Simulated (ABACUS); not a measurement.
CdS: band-structure run (part 2 of 2)

CdS (F-43m, 2 atoms in the cell); Kohn-Sham DFT of a periodic cell, r2SCAN, SG15 ONCV 1.2 PBE, no spin polarisation (ABACUS 3.10.1); cutoff 1401.39 eV, fermi-dirac of 0.05 eV. The structure derives from an entry of the Crystallography Open Database. It belongs to a series of runs on one base structure; here: bands on the converged density.

Geometry of the input (Å; fractional positions):
```
0.0000  2.9165  2.9165
2.9165  0.0000  2.9165
2.9165  2.9165  0.0000
Cd 0.0000  0.0000  0.0000
S  0.7500  0.7500  0.7500
```

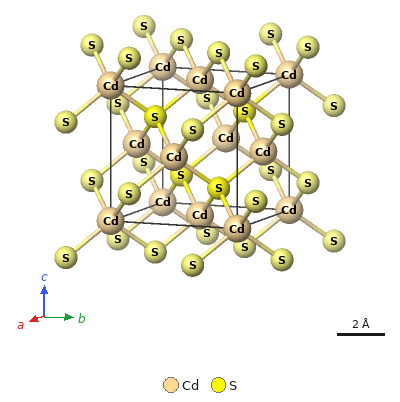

*The structure (ball-and-stick view of the cell 4 times as large as that of the calculation, set on its symmetry axes, seen slightly off an axis; neighbours outside the cell are drawn fainter).*

### The program's output, continued
```
Find the coordinate range of the input atom(unit:lat0).
                                  min_tau = [ -5.66, -5.66, -5.66 ]
                                  max_tau = [ 6.72, 6.72, 6.72 ]
                                BoxNumber = [ 9, 9, 9 ]

 SETUP EXTENDED REAL SPACE GRID FOR GRID INTEGRATION
                          real space grid = [ 54, 54, 54 ]
                 big cell numbers in grid = [ 27, 27, 27 ]
             meshcell numbers in big cell = [ 2, 2, 2 ]
                        extended fft grid = [ 30, 30, 30 ]
                dimension of extened grid = [ 88, 88, 88 ]
                            UnitCellTotal = 125
              Atom number in sub-FFT-grid = 2
    Local orbitals number in sub-FFT-grid = 39
                                ParaV.nnr = 29598
                                 init_chg = file
 try to read charge from file
 Read in the charge density: OUT.CdS//CdS-CHARGE-DENSITY.restart
 try to read kinetic energy density from file
 Read in the kinetic energy density: OUT.CdS//CdS-TAU-DENSITY.restart

 LCAO ALGORITHM --------------- ION=   1  ELEC=   1--------------------------------
[... levels at 102 k points of this process ...]

 Density error is 0.00000000000
----------------------------------------------------------
     Energy           Rydberg                 eV
----------------------------------------------------------
 E_KohnSham     -331.4282305984      -4509.3124141968
 E_KS(sigma->0) -331.4282305977      -4509.3124141865
 E_Harris       -331.4282305984      -4509.3124141968
 E_band         -37.8243163199       -514.6262249051
 E_one_elec     -207.0818012339      -2817.4924488850
 E_Hartree      106.7959498954       1453.0334419004
 E_xc           -32.3299207715       -439.8711383816
 E_Ewald        -198.8124584869      -2704.9822688099
 E_entropy(-TS) -0.0000000015        -0.0000000206
 E_descf        0.0000000000         0.0000000000
 E_exx          0.0000000000         0.0000000000
 E_Fermi        0.6116591100         8.3220491293
----------------------------------------------------------

 charge density convergence is achieved
 final etot is -4509.3124142 eV
 EFERMI = 8.3220491293 eV

 STATE ENERGY(eV) AND OCCUPATIONS    NSPIN == 1
 1/102 kpoint (Cartesian) = 0.0000 0.0000 0.0000 (1497 pws)
       1       -96.8575      0.0196078
       2       -56.8808      0.0196078
       3       -56.8808      0.0196078
       4       -56.8808      0.0196078
       5       -5.49051      0.0196078
       6      -0.570504      0.0196078
       7      -0.570504      0.0196078
       8      -0.570504      0.0196078
       9     -0.0717005      0.0196078
      10     -0.0717005      0.0196078
      11        7.49334      0.0196078
      12        7.49334      0.0196078
      13        7.49334      0.0196078
      14        9.07232    5.96577e-09
      15        14.7228    4.97007e-58
      16        14.7228    4.97007e-58
      17        14.7228    4.97007e-58
      18        19.6786        0.00000
      19        19.6786        0.00000
      20        20.4840        0.00000
      21        23.2734        0.00000
      22        23.2734        0.00000
      23        23.2734        0.00000

 2/102 kpoint (Cartesian) = 0.0000 0.070711 0.0000 (1489 pws)
       1       -96.8575      0.0196078
       2       -56.8808      0.0196078
       3       -56.8808      0.0196078
       4       -56.8808      0.0196078
       5       -5.47636      0.0196078
       6      -0.563214      0.0196078
       7      -0.562905      0.0196078
       8      -0.562905      0.0196078
       9     -0.0745314      0.0196078
      10     -0.0694305      0.0196078
      11        7.25230      0.0196078
      12        7.43540      0.0196078
      13        7.43540      0.0196078
      14        9.33657    3.02306e-11
      15        14.5859    7.67965e-57
      16        14.8073    9.16327e-59
      17        14.8073    9.16327e-59
      18        19.3688        0.00000
      19        19.6951        0.00000
      20        20.6664        0.00000
      21        23.3927        0.00000
      22        23.3927        0.00000
      23        23.5322        0.00000

 3/102 kpoint (Cartesian) = 0.0000 0.14142 0.0000 (1484 pws)
       1       -96.8575      0.0196078
       2       -56.8809      0.0196078
       3       -56.8809      0.0196078
       4       -56.8809      0.0196078
       5       -5.43526      0.0196078
       6      -0.540643      0.0196078
       7      -0.540538      0.0196078
       8      -0.540538      0.0196078
       9     -0.0823072      0.0196078
      10     -0.0628429      0.0196078
      11        6.76059      0.0196078
      12        7.27218      0.0196078
      13        7.27218      0.0196078
      14        9.88983    4.72974e-16
      15        14.2318    9.14455e-54
      16        15.0517    6.91131e-61
      17        15.0517    6.91131e-61
      18        18.6673        0.00000
      19        19.7446        0.00000
      20        21.1618        0.00000
      21        23.7378        0.00000
      22        23.7378        0.00000
      23        24.1081        0.00000

 4/102 kpoint (Cartesian) = 0.0000 0.21213 0.0000 (1488 pws)
       1       -96.8575      0.0196078
       2       -56.8810      0.0196078
       3       -56.8809      0.0196078
       4       -56.8809      0.0196078
       5       -5.37114      0.0196078
       6      -0.504732      0.0196078
       7      -0.504732      0.0196078
       8      -0.501401      0.0196078
       9     -0.0924305      0.0196078
      10     -0.0525828      0.0196078
      11        6.21418      0.0196078
      12        7.03069      0.0196078
      13        7.03069      0.0196078
      14        10.5107    1.91314e-21
      15        13.7719    9.02512e-50
      16        15.4325    3.40088e-64
      17        15.4325    3.40088e-64
      18        17.8909    1.50828e-85
      19        19.8268        0.00000
      20        21.8611        0.00000
      21        24.2644        0.00000
      22        24.2644        0.00000
      23        24.7801        0.00000

 5/102 kpoint (Cartesian) = 0.0000 0.28284 0.0000 (1483 pws)
       1       -96.8575      0.0196078
       2       -56.8811      0.0196078
       3       -56.8810      0.0196078
       4       -56.8810      0.0196078
       5       -5.29028      0.0196078
       6      -0.457824      0.0196078
       7      -0.457824      0.0196078
       8      -0.446135      0.0196078
       9     -0.0985628      0.0196078
      10     -0.0396551      0.0196078
      11        5.66679      0.0196078
      12        6.74443      0.0196078
      13        6.74443      0.0196078
      14        11.0995    1.47026e-26
      15        13.2993    1.14996e-45
      16        15.9216    1.92033e-68
      17        15.9216    1.92033e-68
      18        17.2300    8.30241e-80
      19        19.9405        0.00000
      20        22.6591        0.00000
      21        24.8620        0.00000
      22        24.8620        0.00000
      23        25.5262        0.00000

 6/102 kpoint (Cartesian) = 0.0000 0.35355 0.0000 (1490 pws)
       1       -96.8575      0.0196078
       2       -56.8812      0.0196078
       3       -56.8811      0.0196078
       4       -56.8811      0.0196078
       5       -5.20074      0.0196078
       6      -0.403286      0.0196078
       7      -0.403286      0.0196078
       8      -0.384240      0.0196078
       9     -0.0856068      0.0196078
      10     -0.0253255      0.0196078
      11        5.13564      0.0196078
      12        6.44571      0.0196078
      13        6.44571      0.0196078
      14        11.5715    1.16919e-30
      15        12.8765    5.40781e-42
      16        16.4930    2.09073e-73
      17        16.4930    2.09073e-73
      18        16.8032    4.22869e-76
      19        20.0823        0.00000
      20        23.4677        0.00000
      21        25.2196        0.00000
      22        25.2196        0.00000
      23        26.3930        0.00000

[... levels at 96 further k points ...]

 --------------------------------------------
 !FINAL_ETOT_IS -4509.312414196801 eV
 --------------------------------------------

 Output bands in file: OUT.CdS/BANDS_1.dat
```

### Standard output
```
ABACUS v3.10.1

               Atomic-orbital Based Ab-initio Computation at UStc

 dft_functional readin is: MGGA_X_R2SCAN+MGGA_C_R2SCAN
 dft_functional in pseudopot file is: PBE
 Please make sure this is what you need
 dft_functional readin is: MGGA_X_R2SCAN+MGGA_C_R2SCAN
 dft_functional in pseudopot file is: PBE
 Please make sure this is what you need

%%%%%%%%%%%%%%%%%%%%%%%%%%%%%%%%%%%%%%%%%%%%%%%%%%%%%%%%%%%%%%%%%%%%%%%%%%%%%%%%%%%%%%%%%%%%%%%%%%%%%%%%%
 Warning: the number of valence electrons in pseudopotential > 12 for Cd: [Kr] 4d10 5s2
 Pseudopotentials with additional electrons can yield (more) accurate outcomes, but may be less efficient.
 If you're confident that your chosen pseudopotential is appropriate, you can safely ignore this warning.
%%%%%%%%%%%%%%%%%%%%%%%%%%%%%%%%%%%%%%%%%%%%%%%%%%%%%%%%%%%%%%%%%%%%%%%%%%%%%%%%%%%%%%%%%%%%%%%%%%%%%%%%%

 UNIFORM GRID DIM        : 54 * 54 * 54
 UNIFORM GRID DIM(BIG)   : 27 * 27 * 27
func,idMGGA_X_R2SCAN 497
func,idMGGA_C_R2SCAN 498
 ---------------------------------------------------------
 ---------------------------------------------------------
 SPIN    KPOINTS         PROCESSORS  THREADS     NBASE
 1       102             4           4           39
 ---------------------------------------------------------
 Use Systematically Improvable Atomic bases
 ---------------------------------------------------------
 ELEMENT ORBITALS        NBASE       NATOM       XC
 Cd      3s2p2d1f-7au    26          1
 S       2s2p1d-7au      13          1
 ---------------------------------------------------------
 Initial plane wave basis and FFT box
 ---------------------------------------------------------
 -------------------------------------------
 NONSELF-CONSISTENT :
 -------------------------------------------
 START CHARGE      : file
 ITER       ETOT/eV          EDIFF/eV         DRHO         DKIN
 GE1     -4.50931241e+03   0.00000000e+00   0.0000e+00   0.0000e+00
```

### Results in brief

- outcome: converged
- space group (tolerance 0.01 Å): F-43m (216)
- electrons treated: 26
- Fermi energy of the self-consistent step: 8.313 eV
- gap on the band path: 1.58 eV
- hardware: 4 threads of Intel Xeon (Sapphire Rapids), 16 GiB of memory available, shared host

Points of doubt noted for this run: home made orbitals.
